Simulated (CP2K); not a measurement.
## Energy of NaHF₂ along an even scaling of the cell

System: NaHF₂ (R-3m, 4 atoms in the cell).
Method: Kohn-Sham DFT of a periodic cell, PBEsol, GTH-PBE with UZH-TZVP basis, no spin polarisation (CP2K 2026.2).

The 6 runs differ only in the geometry, by an even scaling of the cell at fixed fractional positions. The structure derives from an entry of the Crystallography Open Database.

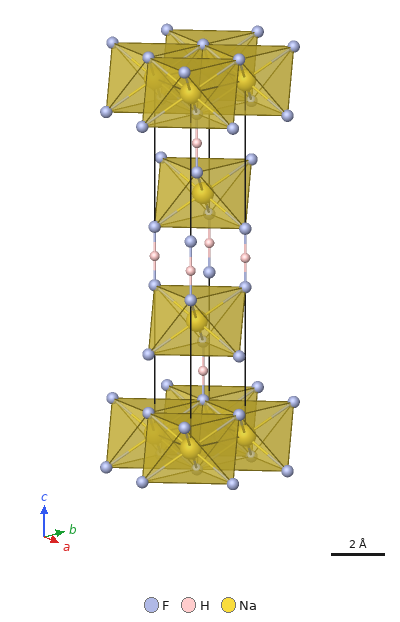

Figure 1. The structure of run 4 (polyhedral view of the cell 3 times as large as that of the calculation, set on its symmetry axes, seen slightly off an axis; polyhedra are completed across the faces of the cell). An atom can appear more than once, as a periodic image.

### Input of run 4
```
&GLOBAL
  PROJECT nahf2_eos
  RUN_TYPE ENERGY_FORCE
  PRINT_LEVEL LOW
&END GLOBAL
&FORCE_EVAL
  METHOD QS
  STRESS_TENSOR ANALYTICAL
  &DFT
    BASIS_SET_FILE_NAME BASIS_MOLOPT_UZH
    POTENTIAL_FILE_NAME POTENTIAL_UZH
    WFN_RESTART_FILE_NAME previous-RESTART.kp
    &MGRID
      CUTOFF 1350
      REL_CUTOFF 60
      NGRIDS 5
    &END MGRID
    &QS
      METHOD GPW
      EPS_DEFAULT 1.0E-10
    &END QS
    &KPOINTS
      SCHEME MONKHORST-PACK 9 9 9
      GAMMA_CENTERED T
      SYMMETRY T
      SYMMETRY_BACKEND SPGLIB
    &END KPOINTS
    &SCF
      SCF_GUESS RESTART
      EPS_SCF 1.0E-6
      MAX_SCF 100
      ADDED_MOS 14
      CHOLESKY OFF
      EPS_EIGVAL 1.0E-7
      &DIAGONALIZATION ON
        ALGORITHM STANDARD
      &END DIAGONALIZATION
      &MIXING ON
        METHOD BROYDEN_MIXING
        ALPHA 0.4
        BETA 1.5
        NBUFFER 8
      &END MIXING
      &SMEAR ON
        METHOD GAUSSIAN
        SIGMA [eV] 0.05
      &END SMEAR
    &END SCF
    &XC
      &XC_FUNCTIONAL
        &GGA_X_PBE_SOL
        &END GGA_X_PBE_SOL
        &GGA_C_PBE_SOL
        &END GGA_C_PBE_SOL
      &END XC_FUNCTIONAL
    &END XC
    &PRINT
      &KPOINTS ON
      &END KPOINTS
      &MULLIKEN ON
      &END MULLIKEN
      &MO ON
        ENERGIES T
        OCCUPATION_NUMBERS T
        &EACH
          QS_SCF 0
        &END EACH
        ADD_LAST NUMERIC
      &END MO
    &END PRINT
  &END DFT
  &SUBSYS
    &CELL
      A 5.0361160564 0.0000000000 0.0000000000
      B 3.8219800169 3.2794715557 0.0000000000
      C 3.8219800169 1.4149851896 2.9585047910
      PERIODIC XYZ
    &END CELL
    &COORD
      SCALED
      F   0.4176000000 0.4176000001 0.4176000000
      H   0.5000000000 0.5000000001 0.5000000000
      F   0.5824000000 0.5823999999 0.5824000000
      Na  0.0000000000 0.0000000000 0.0000000000
    &END COORD
    &KIND F
      BASIS_SET TZVP-MOLOPT-PBE-GTH-q7
      POTENTIAL GTH-PBE-q7
    &END KIND
    &KIND H
      BASIS_SET TZVP-MOLOPT-PBE-GTH-q1
      POTENTIAL GTH-PBE-q1
    &END KIND
    &KIND Na
      BASIS_SET TZVP-MOLOPT-PBE-GTH-q9
      POTENTIAL GTH-PBE-q9
    &END KIND
    &PRINT
      &ATOMIC_COORDINATES ON
      &END ATOMIC_COORDINATES
      &CELL ON
      &END CELL
    &END PRINT
  &END SUBSYS
  &PRINT
    &FORCES ON
    &END FORCES
    &STRESS_TENSOR ON
    &END STRESS_TENSOR
  &END PRINT
&END FORCE_EVAL
```

Command:
```bash
OMP_NUM_THREADS=1 cp2k.psmp -i nahf2_eos.inp -o nahf2_eos.out
```

Run 5 differs from it as follows:
```diff
-      A 5.0361160564 0.0000000000 0.0000000000
-      B 3.8219800169 3.2794715557 0.0000000000
-      C 3.8219800169 1.4149851896 2.9585047910
+      A 5.0688190251 0.0000000000 0.0000000000
+      B 3.8467987643 3.3007674223 0.0000000000
+      C 3.8467987643 1.4241736626 2.9777163994
```

### Results, with one run withheld

| run | volume per atom (Å³) | free energy per atom, from the lowest run given (meV) | pressure (GPa) | gap on the mesh (eV) |
| --- | --- | --- | --- | --- |
| 1 | 11.257 | 16.58 | 5.38 | 7.06 |
| 2 | 11.497 | 9.62 | 3.97 | 6.99 |
| 3 | 11.736 | 4.66 | 2.69 | 6.91 |
| 4 | 12.216 | 0.00 | 0.50 | 6.78 |
| 5 | 12.455 | ? | ? | ? |
| 6 | 12.695 | 1.29 | −1.30 | 6.65 |

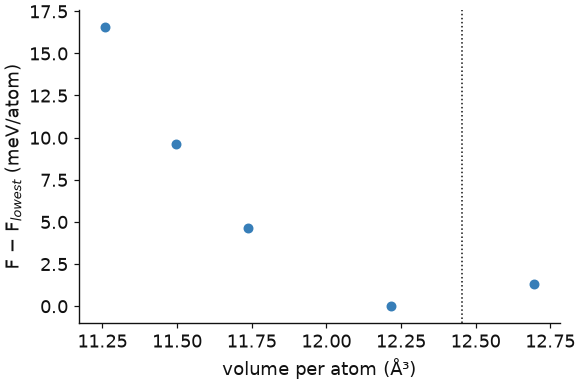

Figure 2. Free energy per atom of the runs given; the dotted line marks run 5.

Fit the runs given and predict run 5.

A cubic polynomial in V^(−2/3) (the Birch–Murnaghan form), fitted to the 5 runs given, misses them by at most 0.01 meV per atom. With x = V^(−2/3) − 0.19227 Å⁻², it reads F = 2.8035 + 1199.5 x + 1.2018e+05 x² + 17488 x³ (meV per atom). At run 5 it gives −0.03 meV per atom, and the run itself gives −0.03. The slope of the fit gives a pressure −dF/dV of −0.45 GPa there, and the run prints −0.45 GPa. The fit has its minimum at 12.339 Å³ per atom, where V d²F/dV² gives 48.5 GPa. Cell shape and fractional positions are held, so this is the stiffness under even scaling; the relaxed bulk modulus wasn't computed. The gap on the mesh goes, without turning, from 7.06 eV in run 1 to 6.65 eV in run 6; run 5 has 6.71 eV. These are gaps of this functional on this mesh, which can miss the band edges; they aren't the measured gap.

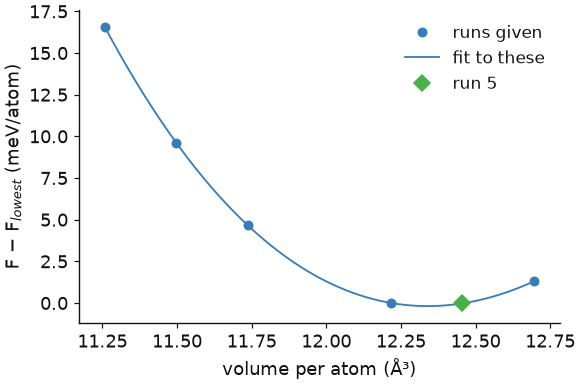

Figure 3. The fit and the withheld run.

### Some lines of the output (run 5)
```
[...]
 MO| Band gap:            0.308686 a.u.          8.399773 eV
 MO| Band gap:            0.311792 a.u.          8.484302 eV
 MO| Band gap:            0.332680 a.u.          9.052687 eV
 MO| Band gap:            0.368467 a.u.         10.026508 eV
 MO| Band gap:            0.415982 a.u.         11.319452 eV
 MO| Band gap:            0.437035 a.u.         11.892325 eV
 MO| Band gap:            0.388280 a.u.         10.565629 eV
 MO| Band gap:            0.350032 a.u.          9.524866 eV
 MO| Band gap:            0.322872 a.u.          8.785792 eV
 MO| Band gap:            0.305768 a.u.          8.320364 eV
 MO| Band gap:            0.317626 a.u.          8.643040 eV
 MO| Band gap:            0.346410 a.u.          9.426305 eV
 MO| Band gap:            0.388266 a.u.         10.565253 eV
 MO| Band gap:            0.440932 a.u.         11.998374 eV
```

Cost: 6 timed runs behind this (PBEsol single point; inputs of 4 atoms) took 68 s to 2 min of wall time each (median 1.8 min), on one thread of Arm Neoverse V1. The hosts were shared, so the times are rough.
